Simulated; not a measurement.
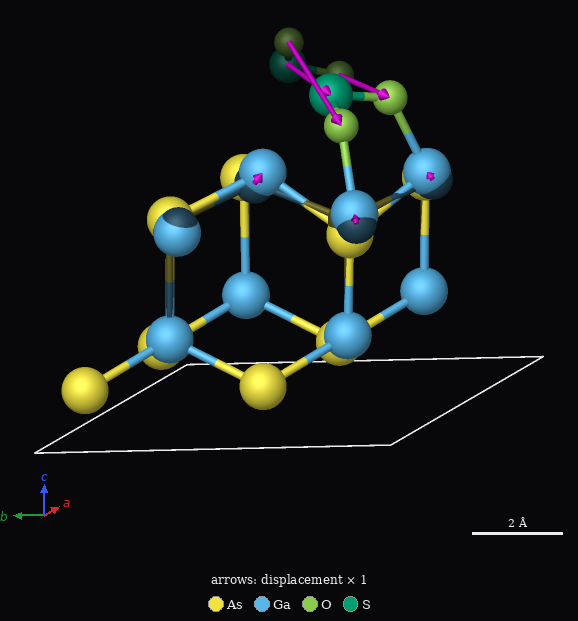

This is a constrained relaxation of a slab of composition Ga8As8SO2 (cut from the F-43m phase). The starting structure is drawn faded, the final one solid; purple arrows show the displacements, at their true length.

The picture is a ball-and-stick view of the cell of the calculation, outlined in the plane, without the vacuum (origin shifted), seen from a free direction.

Case: 1 SO2 a cell, tilted, over a hollow As-Ga site. The slab is the (1 1 1) face of GaAs with SO2 on it. 8 atoms are held fixed.

The calculation used DFT PBE+D3(BJ), scalar-relativistic, plane waves, PAW. (plane-wave cutoff 420 eV; k-point mesh 2 × 2 × 1; occupations gaussian; smearing width 0.05 eV; no spin polarisation; dipole correction; atoms relaxed in a fixed cell; force threshold 0.04 eV/Å; at most 100 steps)

What happened in the run?

Answer. After 18 accepted moves (19 points after the start) the energy has fallen by 2.391 eV per cell of the calculation. Largest force component left free by the constraints: 9.7 eV/Å at the start, 0.04 eV/Å at the end. 1 step only repeated the SCF at the same geometry. An O atom moves most: 2.71 Å at 60° to the normal (−c side). Largest moves by element: O 2.71 Å, S 1.85 Å, As 0.35 Å, Ga 0.33 Å. The cell doesn't change. Among the contacts that change: Ga–O 4.762 → 2.020 Å, Ga–O 3.154 → 2.020 Å, As–Ga 2.702 → 2.351 Å, O–S 1.346 → 1.573 Å. New near contacts form: Ga–O (3.15 → 2.02 Å), Ga–O (4.76 → 2.02 Å). Bond angles that change, for instance: Ga–As–Ga 114.5° → 98.5°, Ga–As–Ga 114.5° → 98.5°, Ga–As–Ga 103.8° → 117.8°.

Limits of the set-up: the k-point mesh may be coarse for a cell with partly filled bands; the periodic images lie only 8.0 Å apart, so the values are limited by the cell's size.

The PBE+D3(BJ) relaxation behind this (19 atoms in its input) took 5.6 min on 4 threads of Intel Xeon Platinum 8175M (Skylake/Cascade Lake), with a peak memory of 3.6 GiB. The command was `dft run input.yaml --threads 4 --pin off --max-ram 10240MiB --backend cpu --events-out ev --progress --plain --runs-dir out`. The host was shared, and the program was a development build.
